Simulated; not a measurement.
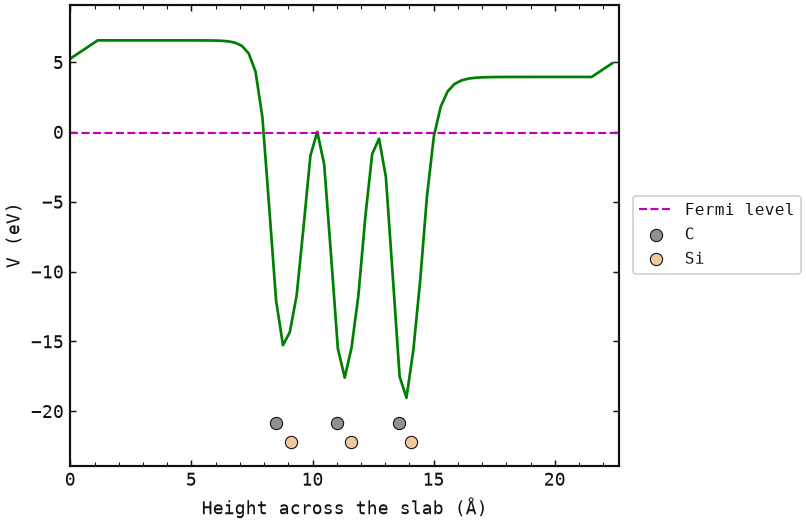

What does the plot show?

Plane-averaged electrostatic potential energy of an electron across the slab; circles at the bottom mark the heights of the atoms (positions after relaxation). System: a (111) slab cut from SiC (F-43m), ended by Si above and C below, 6 atoms in the cell. Method: DFT PBEsol, scalar-relativistic, plane waves, PAW, no spin polarisation, 9×9×1 k mesh, Gaussian smearing of 0.05 eV.

The work function is 4.03 eV at the right face and 6.65 eV at the left. The vacuum level is 2.62 eV higher at the left than at the right, so the slab carries a dipole along its normal; the ramp in the vacuum, at or near the edge of the plot, is the dipole correction that keeps each side flat. The outermost atoms are 5.6 Å apart, which leaves 17.1 Å of vacuum in a cell 22.7 Å high.

Run time: a run of the PBEsol relaxation behind this (6 atoms in its input) took 1.7 min of wall time on one thread of Intel Xeon at 2.5 GHz (Skylake/Cascade Lake), with a peak memory of 0.4 GiB. The host was shared, and the program was a development build.
